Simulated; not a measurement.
```yaml
crystal:
  lattice:
    - [3.83132, 0.00000, 0.00000]
    - [-1.91566, 3.31802, 0.00000]
    - [0.00000, 0.00000, 6.33262]
  atoms:
    - { symbol: Si, position: [0.66667, 0.33333, 0.93699] }
    - { symbol: Si, position: [0.33333, 0.66667, 0.43699] }
    - { symbol: Si, position: [0.66667, 0.33333, 0.56301] }
    - { symbol: Si, position: [0.33333, 0.66667, 0.06301] }
```

Space group P6₃/mmc; a cell that goes back to a database of computed crystals (as listed there, or changed since), not necessarily the ambient phase.

Method: Kohn-Sham DFT of a periodic cell, HSE06 form with a typed share of exact exchange, built-in PAW.

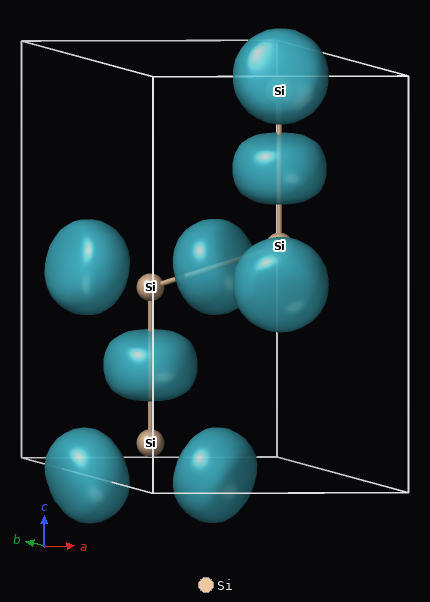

Si. Isosurface of the ELF at 0.8 (cyan), seen at an oblique angle. Only the valence region is drawn (cores and ρ < 0.01 e/Å³ removed). Sticks mark near contacts.

Core electrons are frozen (PAW), and the valence fields are smoothed inside the atomic spheres.

### Where are the electrons localised?

At this value the surface marks out eight regions between bonded Si–Si atoms (shared pairs), counted in one cell of 4 atoms. Any copies at cell faces, edges or corners count once. Profiles from the grid: Si–Si (2.35 Å): the ELF peaks at about 0.95 between the atoms; localised, covalent bonding.

### Does the calculation give a band gap?

It is gapped, with a Kohn–Sham gap of 1.1 eV on the k-point mesh, an upper bound to the gap of this method.

Cost: a run of the calculation behind this (4 atoms in its input) took 9.9 s of wall time on 2 threads of Intel Xeon at 2.7 GHz, with a peak memory of 0.63 GiB. Launch command: `dft run input.yaml --threads 2 --pin off --max-ram 5632MiB --backend cpu --events-out ev --progress --plain --runs-dir out`. The host was shared, so the time is rough. The program was a development build.
